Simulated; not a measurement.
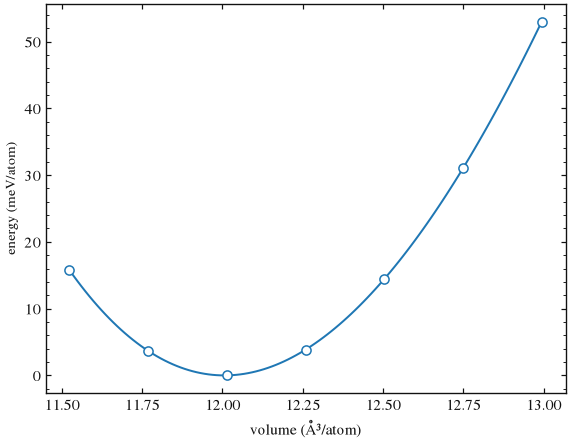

Plotted: energy against volume for TaNi₃, space group I4/mmm (No. 139).

Starting cell:
```cif
data_structure
_symmetry_space_group_name_H-M 'P 1'
_symmetry_Int_Tables_number 1
_cell_length_a 4.5246
_cell_length_b 4.5246
_cell_length_c 4.5246
_cell_angle_alpha 132.742
_cell_angle_beta 132.742
_cell_angle_gamma 69.059
_cell_volume 49.04
loop_
_atom_site_label
_atom_site_type_symbol
_atom_site_fract_x
_atom_site_fract_y
_atom_site_fract_z
_atom_site_occupancy
Ta1 Ta 0.00000 0.00000 0.00000 1
Ni1 Ni 0.50000 0.50000 0.00000 1
Ni2 Ni 0.25000 0.75000 0.50000 1
Ni3 Ni 0.75000 0.25000 0.50000 1
```

Method: all-electron LAPW DFT, collinear spins; energies at scaled volumes of the given cell, shape and fractions fixed, counted from the fit's minimum, third-order Birch-Murnaghan fit. Level: r2SCAN, collinear spin.

k mesh 10×10×10; occupations Fermi–Dirac; smearing width 0.05 eV; potentials all electron LAPW, scalar relativistic; program settings basis error eV/atom 0.002.

This calculation gives: equilibrium volume 12.01 Å³/atom and bulk modulus 242 GPa.

Now the level changes from r2SCAN to LDA. What happens?

The equilibrium volume falls from 12.01 to 11.56 Å³/atom (−3.7 %) and the bulk modulus rises from 242 to 265 GPa (+10 %).

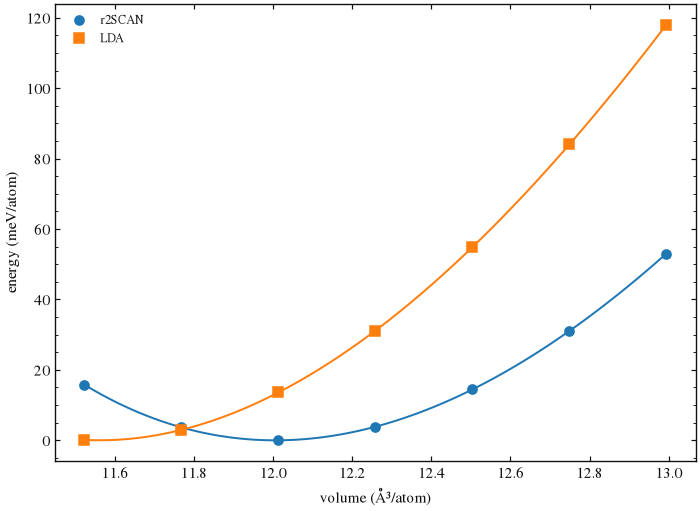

The two results together.

For r2SCAN, limits of the calculation: the program warns: seeded moment not kept; the atomic fractions, and in a volume scan the shape, are frozen while scaling, which makes layered, chain and framework solids too stiff.

For LDA, limits of the calculation: the fit and the printed pressures may not fully agree, or the minimum may lie near the end of the range; the program warns: seeded moment not kept; the atomic fractions, and in a volume scan the shape, are frozen while scaling, which makes layered, chain and framework solids too stiff.

V0 and the bulk modulus come from third-order Birch–Murnaghan fits.

Wall-clock times with 4 atoms in the input: LDA equation of state, 8.6 min; r2SCAN equation of state, 13 min. They ran on 4 threads of Arm Neoverse V2. This isn't a like-for-like benchmark. The hosts were shared with other jobs. The program was a development build.
